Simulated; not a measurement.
System: substitution (removed Ga, added Sc) in AlGaP₂.

Starting cell:
```yaml
crystal:
  lattice:
    - [3.89610, 0.00000, 0.00000]
    - [0.00000, 3.89610, 0.00000]
    - [0.00000, 0.00000, 5.50200]
  atoms:
    - { symbol: Al, position: [0.50000, 0.50000, 0.50000] }
    - { symbol: Ga, position: [0.00000, 0.00000, 0.00000] }
    - { symbol: P, position: [0.00000, 0.50000, 0.25120] }
    - { symbol: P, position: [0.50000, 0.00000, 0.74880] }
```

How it was computed, with an electronic-structure code: charge states of a point defect in a periodic supercell, each relaxed, energies over the elements' standard states with the Fermi level at the host's valence band top, point-charge and potential alignment terms added, no band filling term, levels over that top; plane waves with PAW datasets; energies extrapolated to zero smearing. Level: PBE, allowed.

```csv
setting,value
host atoms in supercell,32
wave cutoff,420 eV
k mesh,3×3×3
occupations,Gaussian
smearing width,0.01 eV
k shift,"(0, 0, 0) (mesh steps)"
start displacement,0 Å
defect kind,substitution
removed element,Ga
added element,Sc
defect place,"(0, 0, 0) (fraction of the host cell vector)"
host gap,1.632 eV
static dielectric xx yy zz,"(11.58, 11.58, 11.63)"
```

Describe the result: the formation energy of each charge state against the Fermi level.

Charge 0 is the lowest at every Fermi level in the gap, so no transition level lies inside it. The lowest state is 0 at the valence band top, 0 at mid-gap and 0 at the conduction band bottom, 1.63 eV higher. With the Fermi level at mid-gap the formation energy is −0.6 eV against the elements' standard states.

| charge | formation energy with the Fermi level at the valence band top (eV) |
| --- | --- |
| +1 | −0.29 |
| 0 | −0.60 |
| −1 | 1.21 |

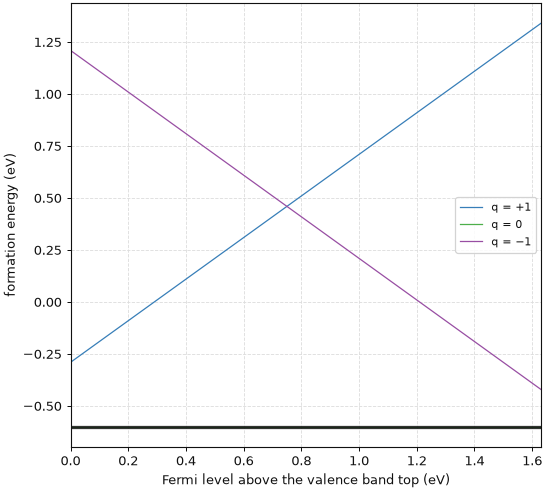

The thick line follows the lowest charge state; the axis spans the host's computed gap.

Caveats: charged cell in a neutralising background; coarse k mesh; fractional moment from partly filled bands; narrow smearing for a metal; odd k mesh can miss points on the zone edge; potential alignment in doubt; small supercell; starting moments lost; symmetry that the supercell leaves at the site kept.

Wall-clock times with 32 atoms in the input: PBE single point, 26 s on 4 threads of Arm Neoverse V1; PBE relaxation (3 runs), 55 s to 2 min each on 4 threads of Intel Xeon Platinum 8259CL (Skylake/Cascade Lake). Launch command of the longest: `dft run input.yaml --threads 4 --pin off --max-ram 10240MiB --backend cpu --events-out ev --progress --plain --runs-dir out`. This isn't a like-for-like benchmark. The machines were shared, so the times are rough. The program was a development build.
